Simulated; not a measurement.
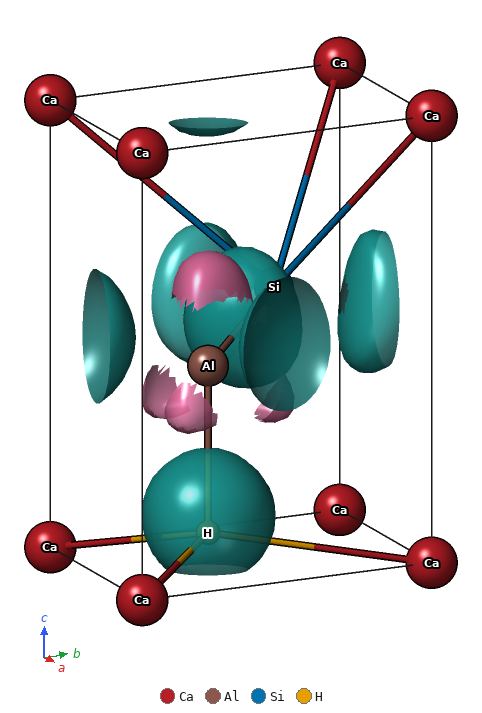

Figure. CaAlSiH. Bonding charge density, ρ(crystal) − Σ ρ(neutral atoms): teal surfaces at +0.05 and pink ones at −0.05 e/Å³, in the conventional cell seen slightly off an axis (the regions close to the nuclei are left out). Cores are masked to 1.0 Å (Ca), 0.8 Å (Al), 0.8 Å (Si) and 0.4 Å (H).

Space group P3m1. The cell comes from a database of computed structures, not from a measurement.

Computed with DFT PBE, scalar-relativistic, plane waves, PAW.

Core electrons are frozen (PAW), so the fields are smoothed inside the atomic spheres.

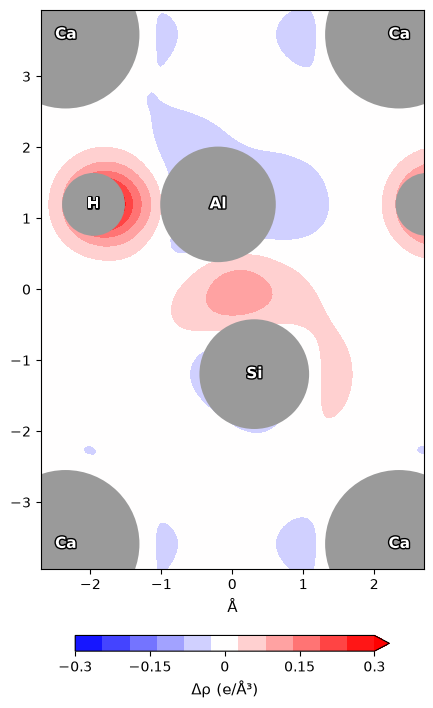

The same field as a map on the (110) plane of the conventional cell, with grey discs over the atomic cores.

Q: Where does charge go when the atoms form this crystal?

A: Al–H (1.75 Å): Δρ is +0.05 e/Å³ at the midpoint (close to a masked core, so read it with care).
Ca–H (2.42 Å): Δρ is −0.011 e/Å³ at the midpoint (close to a masked core, so read it with care).
Al–Si (2.45 Å): Δρ is +0.11 e/Å³ at the midpoint, where it peaks: bond charge of a polar bond.
Ca–Si (3.14 Å): Δρ is +0.008 e/Å³ at the midpoint, so little or no bond charge builds up halfway.
Over the whole cell, outside the masked cores, the largest gain lies at the edge of the masked core of H, and the largest loss, 0.07 e/Å³, lies 0.9 Å from an aluminium nucleus.
The rearranged charge, half the integral of |Δρ|, is about 0.19 e an atom.
Bader charges: Ca +1.39, Al +1.77, Si −2.33 and H −0.83 e.

Cost: the run behind this (4 atoms in its input) took 73 s of wall time on one thread of Arm Neoverse N1, with a peak memory of 0.41 GiB. The command was `dft run input.yaml --threads 1 --pin off --max-ram 2560MiB --backend cpu --events-out ev --progress --plain --runs-dir out`. The host was shared, so the time is rough. The program was a development build.
